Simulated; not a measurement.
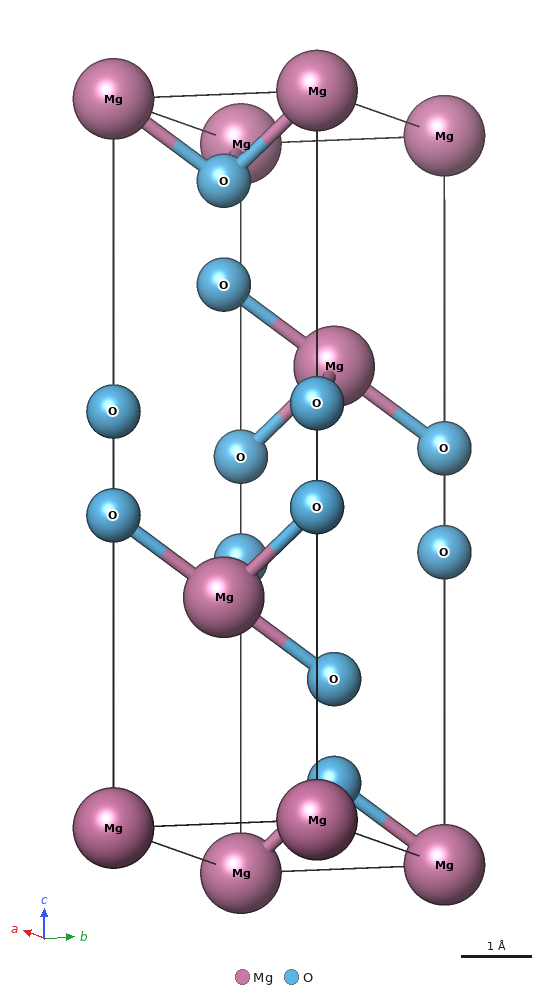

View from a general direction, drawn as a ball-and-stick model. The outline marks the conventional unit cell.

MgO₂, space group R-3m (No. 166), a = 2.95 Å, b = 2.95 Å, c = 10.90 Å, α = 90.00°, β = 90.00°, γ = 120.00°.

All computed values are from the program, DFT r2SCAN, scalar-relativistic, plane waves, PAW. Settings: plane-wave cutoff 500 eV, k-points about 0.21 Å⁻¹ apart, Gaussian smearing of 0.05 eV, no spin polarisation.

What is the band gap, if any?

Answer. A semiconductor at this level, with a gap of 1.72 eV on the k-mesh (the true edges may lie between mesh points, so the gap can be somewhat smaller).

State the hydrostatic pressure.

Answer. The computed pressure is 8.6 GPa (compressed: it would expand). The stress isn't hydrostatic: its largest component is 24.9 GPa in size.

The structure was taken from a structure listed in the Materials Project. The cell was then strained or its atoms displaced on purpose. A calculation with the program used it as input.

At this level of theory the run's own cell isn't at rest (compressed, at 9 GPa and forces up to 2.2 eV/Å), so its distances can differ from those at equilibrium, the more so the softer the solid.

Run time: the r2SCAN single point behind this (3 atoms in its input) took 10 s on one thread of Intel Xeon Platinum 8488C (Sapphire Rapids), with a peak memory of 0.52 GiB. Launch command: `dft run input.yaml --threads 1 --pin off --max-ram 2560MiB --backend cpu --events-out ev --progress --plain --runs-dir out`. The host was shared, so the time is rough. The program was a development build.
